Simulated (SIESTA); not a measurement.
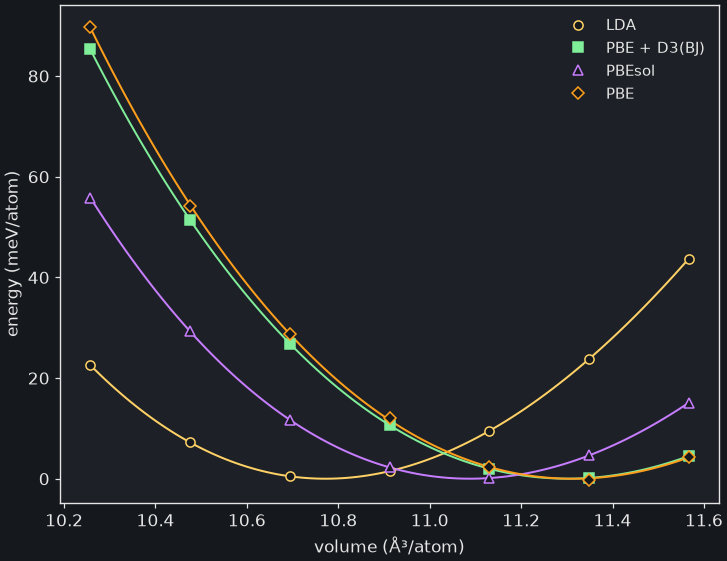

Figure. Energy against volume, with one curve for each functional, for HfO₂ (space group P4_2/nmc).

Settings that differ: LDA: potentials PseudoDojo-0.4-standard,-converted-to PSML,-two-zetas-on-semicore-shells; PBE + D3(BJ): potentials PseudoDojo-0.4-standard,-converted-to PSML,-two-zetas-on-semicore-shells; PBEsol: potentials PseudoDojo-0.4-standard,-converted-to PSML,-two-zetas-on-semicore-shells; PBE: potentials SG15-1.2,-converted-to-PSML,-two-zetas-o semicore-shells-or-PseudoDojo-by-element.

The fitted equilibrium volumes, smallest first, are LDA 10.772, PBEsol 11.088, PBE + D3(BJ) 11.301, PBE 11.313 Å³/atom. The fitted bulk moduli, smallest first, are PBE + D3(BJ) 239.9, PBE 247.3, PBEsol 251.5, LDA 270.3 GPa.

How it was computed, with SIESTA 5.4.2: DFT in numerical atomic orbitals with pseudopotentials, no spin polarisation; energies at scaled volumes of the given cell, shape and fractions fixed, counted from the fit's minimum, third-order Birch-Murnaghan fit. All runs: no spin polarisation.

```json
{"setting": "k mesh", "value": "6×6×4"}
{"setting": "occupations", "value": "Fermi–Dirac"}
{"setting": "smearing width", "value": "0.05 eV"}
```

Note: mulliken charges mean little with such far-reaching orbitals (LDA, PBEsol); short basis over semicore shells (LDA, PBE + D3(BJ), PBEsol); the atomic fractions, and in a volume scan the shape, are frozen while scaling, which makes layered, chain and framework solids too stiff.
